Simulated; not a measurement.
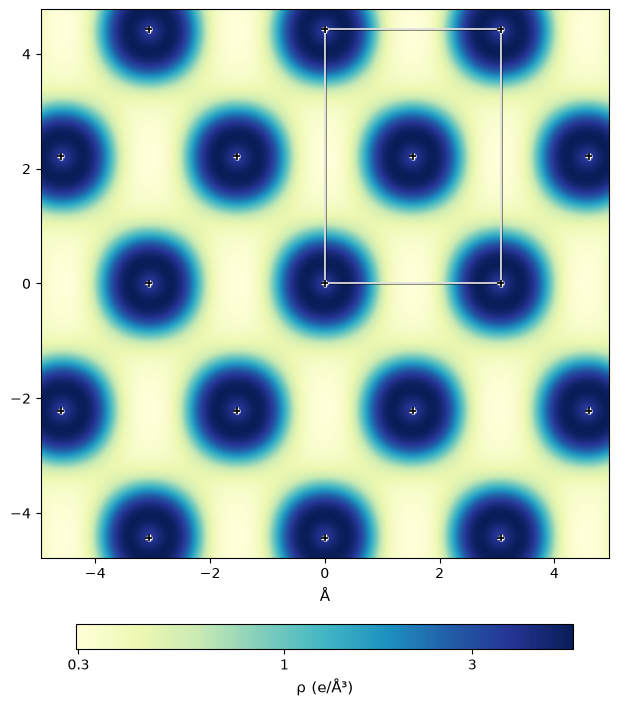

The valence electron density on a plane through atoms (crosses mark nuclei in the plane).

All numbers below come from DFT PBE, scalar-relativistic, plane waves, PAW.

Candidates:
A. InP, a = 3.83 Å, b = 3.83 Å, c = 5.86 Å, α = 90.00°, β = 90.00°, γ = 90.00°. Space group I-4m2; changed on purpose from its base cell (strain -0.0750 x Voigt [1, 1, 0, 0, 0, 0], atoms carried along); computed pressure about 19 GPa in this cell.
B. W, a = 3.07 Å, b = 3.07 Å, c = 3.19 Å, α = 90.00°, β = 90.00°, γ = 90.00°. Space group I4/mmm; changed on purpose from its base cell (strain -0.040 along x and y, +0.000 along z, atoms carried along); computed pressure about 25 GPa in this cell.
C. AlRu, a = 2.90 Å, b = 2.90 Å, c = 2.95 Å, α = 90.00°, β = 90.00°, γ = 90.00°. Space group P4/mmm; changed on purpose from its base cell (strain -0.030 along x and y, -0.015 along z, atoms carried along); computed pressure about 22 GPa in this cell; computed without spin polarisation.

**Which candidate gave the map?**

Candidate B: W on the (011) plane of the conventional cell, which holds W. W–W (2.69 Å): ρ is about 0.44 e/Å³ halfway.

Time and hardware: 3 timed runs behind this (PBE single point) took 2.3 to 4.7 s of wall time each, on one thread of Intel Xeon 6975P-C (Granite Rapids). Launch command: `dft run input.yaml --threads 1 --pin off --max-ram 2560MiB --backend cpu --events-out ev --progress --plain --runs-dir out`. The hosts were shared, and the program was a development build.
